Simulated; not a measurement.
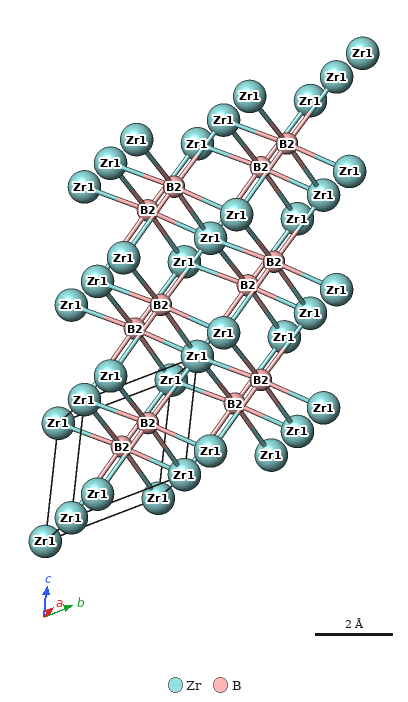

Fig. 1: The input geometry of the first run (ball-and-stick view of the cell of the calculation, repeated 2 × 2 × 3, seen at an oblique angle; atoms are numbered from 1 in the order of the input). Near neighbours in the crystal (not all of them lie inside the picture): Zr has 6 B at 2.26 to 2.40 Å; B has 6 Zr at 2.26 to 2.40 Å.

**What a change does: single-point calculation on ZrB**

System: ZrB (P1, 2 atoms in the cell).
Method of the first run: DFT PBE, scalar-relativistic, plane waves, PAW, no spin polarisation.

The structure derives from an entry of the Crystallography Open Database. Text and figures count atoms from 1; the logs count them from 0 in places.

### Input file, the first run
```yaml
crystal:
  lattice:
    - [0.0, 2.325, 2.325]
    - [2.325, 0.0, 2.325]
    - [2.325, 2.325, 0.0]
  atoms:
    - { symbol: Zr, position: [0.0, 0.0, 0.0] }
    - { symbol: B, position: [0.4692903226, 0.5083526882, 0.5220301075] }
basis:
  ecutwfc: 420
kpoints:
  mp_grid: { grid: [14, 14, 14] }
hamiltonian:
  xc: pbe
scf:
  occupations: { method: gaussian, width: 0.1 }
output:
  forces: true
  stress: true
  eigenvalues: true
```

Hardware: 1 thread of an x86-64 CPU, shared host.

### Output, shortened to warnings, some set-up lines, iterations and results (the first run)
```
Basis set: ecut = 420 eV, 531 PW (Γ), exchange–correlation on 48×48×48 points (8 copies of the dense FFT grid, shifted against one another)
Symmetry: 1 space group operations
k-points: 1376 of 2744 (time reversal used)
Initial density: superposition of atomic densities (neutral atoms: chi_scale 0, normalization atom), corrected by the library's trained network
[...]
SCF iter   1: F=—  HF=-4340.080504 eV  |F-HF|=—  |Δ(HF+E_count)|=         —  Δρ=3.07e-3  dr2=2.16e-3  ethr=1.77e-3  ⟨swp⟩=5.0  Hψ=83091  notcnv=0
SCF iter   2: F=—  HF=-4340.080161 eV  |F-HF|=—  |Δ(HF+E_count)|=   3.43e-4  Δρ=1.98e-3  dr2=8.75e-4  ethr=1.44e-5  ⟨swp⟩=2.2  Hψ=34978  notcnv=0
SCF iter   3: F=—  HF=-4340.080037 eV  |F-HF|=—  |Δ(HF+E_count)|=   1.24e-4  Δρ=3.69e-4  dr2=3.02e-5  ethr=5.83e-6  ⟨swp⟩=2.0  Hψ=21278  notcnv=0
SCF iter   4: F=—  HF=-4340.080028 eV  |F-HF|=—  |Δ(HF+E_count)|=   9.17e-6  Δρ=1.24e-4  dr2=1.69e-6  ethr=2.01e-7  ⟨swp⟩=2.9  Hψ=26838  notcnv=0
SCF iter   5: F=—  HF=-4340.080028 eV  |F-HF|=—  |Δ(HF+E_count)|=   3.57e-7  Δρ=2.96e-5  dr2=2.52e-7  ethr=1.13e-8  ⟨swp⟩=2.0  Hψ=26425  notcnv=0
SCF iter   6: F=-4340.080028 eV  HF=-4340.080028 eV  |F-HF|=2.91e-8  |Δ(HF+E_count)|=   8.41e-8  Δρ=1.29e-5  dr2=4.29e-8  ethr=6.67e-10  ⟨swp⟩=5.2  Hψ=64463  notcnv=0
SCF 1 converged in 6 iterations: F = -4340.080028 eV  dr2 = 4.29e-8
SCF converged after 6 iterations
Free energy (F): -4340.080028 eV
Harris-Foulkes:  -4340.080028 eV  (|F-HF|=2.91e-8)
Internal energy: -4340.074572 eV  (E = F + TS)
E sigma→0 (E₀):  -4340.077300 eV
Entropy (-TS):   -0.005456 eV (-2.728 meV/atom)
Fermi energy:    14.541154 eV
--- Per-component energies (eV) ---
  E_band       = -41.939884
  E_kinetic    = 388.817796
  E_local      = -562.091899  (includes V_loc(G=0)·N_el)
  E_nonlocal   = 92.686487
  E_hartree    = 177.635800
  E_xc         = -196.926730
  E_vxc        = -233.258239  (∫ρ·V_xc dr)
  E_paw        = -3032.918903  (= ΣΔE_a)
  E_vpaw       = -83.365615  (= ΣTr[D̂ρ^β])
  E_aug_tail   = 0.000020  (compensation charges beyond the density's cutoff)
  E_ewald      = -1207.277142
  E_smearing   = -0.005456  (= −TS)
  E_closure    = 0.000000  (closes the sum)
  Σ components = -4340.080028   (vs F -4340.080028, Δ=0.00e0)
--- Forces (eV/Å), atoms counted from 1 ---
  atom   1  Zr     0.72961062    -0.20350762    -0.53097456
  atom   2  B     -0.72960045     0.20350531     0.53096804
  max |Σ_I F_I| component: 1.02e-5 eV/Å
--- Stress (GPa, compression-positive) ---
       35.932657       0.212282       0.532685
        0.212282      34.599775      -0.158824
        0.532685      -0.158824      35.269016
  P = ⅓ Tr σ = 35.2671 GPa (352.671 kbar)
```

For the second run the input was changed thus:
```diff
-    - { symbol: B, position: [0.4692903226, 0.5083526882, 0.5220301075] }
+    - { symbol: B, position: [0.5, 0.5, 0.5] }
-  mp_grid: { grid: [14, 14, 14] }
+  mp_grid: { grid: [6, 6, 6] }
```

What does this change do to the results?

With the same functional and potentials, the second run lies 25.8 meV per atom lower (other lines of the input change too). The pressure goes from 35.27 to 34.90 GPa. The largest force goes from 0.925 to 0.000 eV/Å. The number of SCF iterations is the same. The irreducible k-points go from 1376 to 16.

### Output, shortened to warnings, some set-up lines, iterations and results (the second run)
```
Basis set: ecut = 420 eV, 531 PW (Γ), exchange–correlation on 48×48×48 points (8 copies of the dense FFT grid, shifted against one another)
Symmetry: 48 space group operations
k-points: 16 of 216
Initial density: superposition of atomic densities (neutral atoms: chi_scale 0, normalization atom), corrected by the library's trained network
[...]
SCF iter   1: F=—  HF=-4340.132251 eV  |F-HF|=—  |Δ(HF+E_count)|=         —  Δρ=3.19e-3  dr2=2.48e-3  ethr=1.77e-3  ⟨swp⟩=5.0  Hψ=974  notcnv=0
SCF iter   2: F=—  HF=-4340.131665 eV  |F-HF|=—  |Δ(HF+E_count)|=   5.86e-4  Δρ=1.53e-3  dr2=3.91e-4  ethr=1.66e-5  ⟨swp⟩=2.6  Hψ=418  notcnv=0
SCF iter   3: F=—  HF=-4340.131658 eV  |F-HF|=—  |Δ(HF+E_count)|=   6.97e-6  Δρ=3.59e-4  dr2=3.87e-5  ethr=2.60e-6  ⟨swp⟩=1.9  Hψ=225  notcnv=0
SCF iter   4: F=—  HF=-4340.131651 eV  |F-HF|=—  |Δ(HF+E_count)|=   7.49e-6  Δρ=1.04e-4  dr2=3.12e-6  ethr=2.58e-7  ⟨swp⟩=2.2  Hψ=247  notcnv=0
SCF iter   5: F=-4340.131650 eV  HF=-4340.131650 eV  |F-HF|=1.92e-8  |Δ(HF+E_count)|=   5.01e-7  Δρ=2.57e-5  dr2=5.97e-8  ethr=2.08e-8  ⟨swp⟩=2.1  Hψ=235  notcnv=0
SCF iter   6: F=-4340.131650 eV  HF=-4340.131650 eV  |F-HF|=6.69e-10  |Δ(HF+E_count)|=   3.41e-8  Δρ=1.70e-6  dr2=8.08e-10  ethr=3.98e-10  ⟨swp⟩=4.0  Hψ=738  notcnv=0
SCF 1 converged in 6 iterations: F = -4340.131650 eV  dr2 = 8.08e-10
SCF converged after 6 iterations
Free energy (F): -4340.131650 eV
Harris-Foulkes:  -4340.131650 eV  (|F-HF|=6.69e-10)
Internal energy: -4340.122262 eV  (E = F + TS)
E sigma→0 (E₀):  -4340.126956 eV
Entropy (-TS):   -0.009388 eV (-4.694 meV/atom)
Fermi energy:    14.380290 eV
--- Per-component energies (eV) ---
  E_band       = -41.947633
  E_kinetic    = 388.675319
  E_local      = -561.309108  (includes V_loc(G=0)·N_el)
  E_nonlocal   = 92.624604
  E_hartree    = 177.315740
  E_xc         = -196.904405
  E_vxc        = -233.227934  (∫ρ·V_xc dr)
  E_paw        = -3032.897907  (= ΣΔE_a)
  E_vpaw       = -83.342716  (= ΣTr[D̂ρ^β])
  E_aug_tail   = 0.000018  (compensation charges beyond the density's cutoff)
  E_ewald      = -1207.626524
  E_smearing   = -0.009388  (= −TS)
  E_closure    = 0.000000  (closes the sum)
  Σ components = -4340.131650   (vs F -4340.131650, Δ=0.00e0)
--- Forces (eV/Å), atoms counted from 1 ---
  atom   1  Zr    -0.00000000     0.00000000     0.00000000
  atom   2  B      0.00000000    -0.00000000     0.00000000
  max |Σ_I F_I| component: 4.93e-31 eV/Å
--- Stress (GPa, compression-positive) ---
       34.897041      -0.000000      -0.000000
        0.000000      34.897041      -0.000000
        0.000000       0.000000      34.897041
  P = ⅓ Tr σ = 34.8970 GPa (348.970 kbar)
```

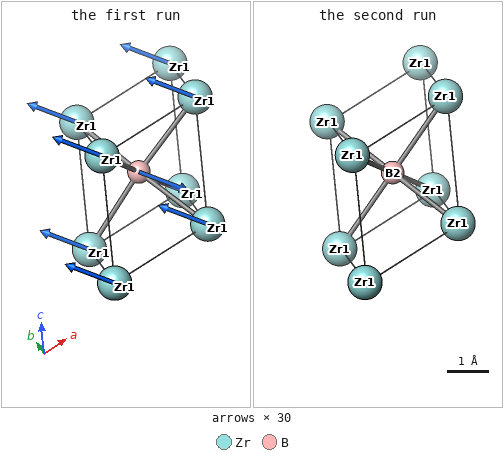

Fig. 2: The two input geometries at one scale (ball-and-stick view of the cell of the calculation, seen slightly off an axis). The blue arrows on the first give the shifts of the atoms relative to the cell, magnified 30 times. The largest moves, 0.045 Å, are those of Zr1 and B2. Largest moves by element: Zr 0.045 Å, B 0.045 Å. The cell doesn't change. Among the contacts that change: Zr1–B2 2.396 → 2.325 Å.

### The two runs side by side

```csv
quantity,the first run,the second run
outcome,converged,converged
free energy per atom (eV),−2170.0400,−2170.0658
"energy per atom, smearing taken to zero (eV)",−2170.0386,−2170.0635
gap on the mesh (eV),0.00,0.00
pressure (GPa),35.27,34.90
largest force (eV/Å),0.925,0.000
SCF iterations,6,6
irreducible k-points,1376,16
plane waves at Γ,531,531
```

For both runs: The cell is under a pressure of 35 GPa at this level, so it is not at its volume of zero pressure.

Of two timed runs behind this (PBE single point; inputs of 2 atoms), the shorter took 0.52 s of wall time and the longer 11 s, on 1 to 2 threads of Intel Xeon Platinum 8488C (Sapphire Rapids), where recorded. Some machines were shared, and the program was a development build.
